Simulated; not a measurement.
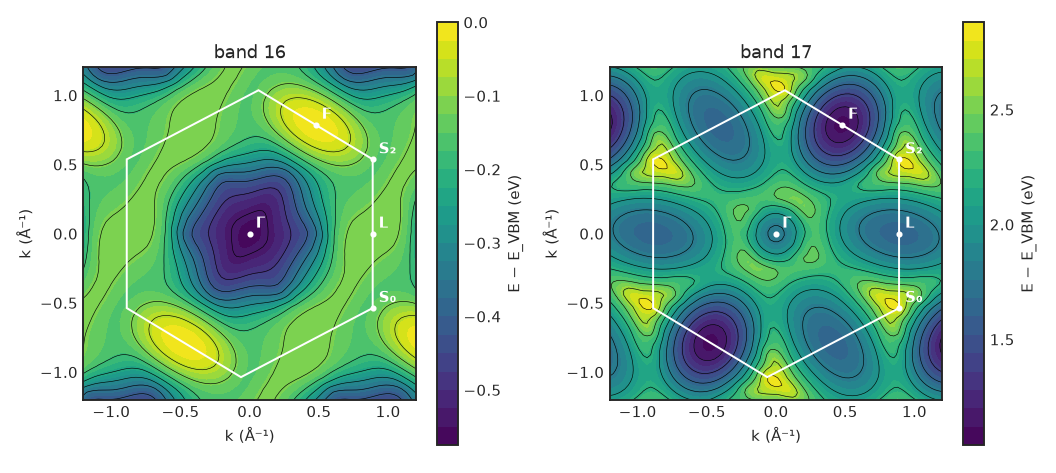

Two bands of Ba$_{2}$NCl (space group R-3m, No. 166) over the plane through Γ, L and F: the highest mostly filled and the lowest mostly empty one.

Level of theory: DFT PBE, scalar-relativistic, plane waves, PAW; levels and slopes on a dense k mesh at the converged density. No spin polarisation. Mesh 18×18×18, interpolated with the band slopes. Unrelaxed database geometry. The cell comes from a database of computed structures, not from a measurement.

### Give both levels and their distance at the named points.

```tsv
point	lower band (eV)	upper band (eV)	distance (eV)
Γ	−0.56	1.75	2.31
L	−0.10	1.64	1.74
F	0.00	1.09	1.09
```

### Where are the band edges of the whole zone?

The valence band has three equivalent maxima at F, principal masses 0.89, 4.03 and 4.83 mₑ; the conduction band has three equivalent minima at F, principal masses 0.43, 0.49 and 1.46 mₑ. The gap is direct, 1.09 eV at this level of theory, which underestimates gaps and can reorder valleys that lie close.

Spin-orbit coupling, left out here, can change the gap, its kind, the place of the band edges and the masses, since the compound holds Ba.

Run time: the run behind this (4 atoms in its input) took 97 s (wall time) on one thread of Arm Neoverse V1, with a peak memory of 0.9 GiB. Command: `dft run input.yaml --threads 1 --pin off --max-ram 3072MiB --backend cpu --events-out ev --progress --plain --runs-dir out`. The host was shared, so the time is rough. The program was a development build.
